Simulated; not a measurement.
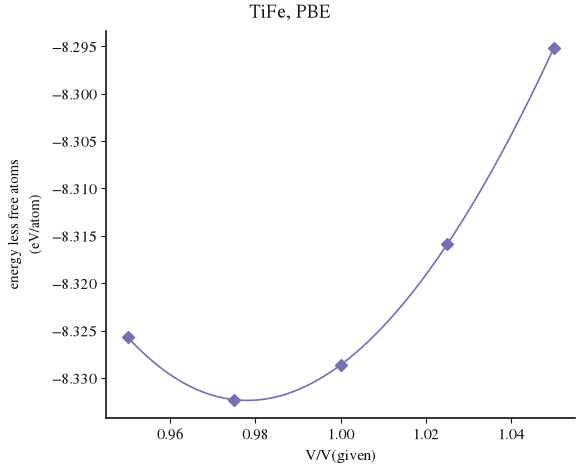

The figure shows the energy less free atoms against V/V(given) for TiFe, space group Pm-3m (No. 221).

Starting cell:
```yaml
crystal:
  lattice:
    - [2.97600, 0.00000, 0.00000]
    - [0.00000, 2.97600, 0.00000]
    - [0.00000, 0.00000, 2.97600]
  atoms:
    - { symbol: Ti, position: [0.50000, 0.50000, 0.50000] }
    - { symbol: Fe, position: [0.00000, 0.00000, 0.00000] }
```

Computed with an electronic-structure code: periodic Kohn-Sham DFT of a crystal at fixed atoms, scaled to the stated factor times the given cell; pressure positive in compression, energy less spherical unpolarised free atoms. Level: PBE, collinear spin. The state reached is without moments.

| setting | value |
| --- | --- |
| method | all-electron LAPW |
| relativity | scalar |
| k mesh | 11×11×11 |
| occupations | Fermi–Dirac |
| smearing width | 0.05 eV |
| basis error target | 1 (meV/atom) |
| nucleus | Gaussian |

V(given) is 13.18 Å³/atom.

From this curve and the settings, what does the calculation give for the pressure at the same points?

The pressure falls from 6.0 GPa at V/V(given) 0.950 to −11.8 GPa at 1.050, and changes sign near 0.978.

```tsv
V/V(given)	pressure (GPa)
0.950	6.0
0.975	0.6
1.000	-4.1
1.025	-8.2
1.050	-11.8
```

Keep in mind: the moment on Fe can depend on the start.

Timing: 5 timed runs behind this (inputs of 2 atoms) took 34 to 48 s of wall time each (median 37 s), on one thread of Arm Neoverse V1. Launch command: `dft run input.yaml --threads 1 --pin off --max-ram 3072MiB --backend cpu --events-out ev --progress --plain --runs-dir out`. The hosts were shared with other jobs. The program was a development build.
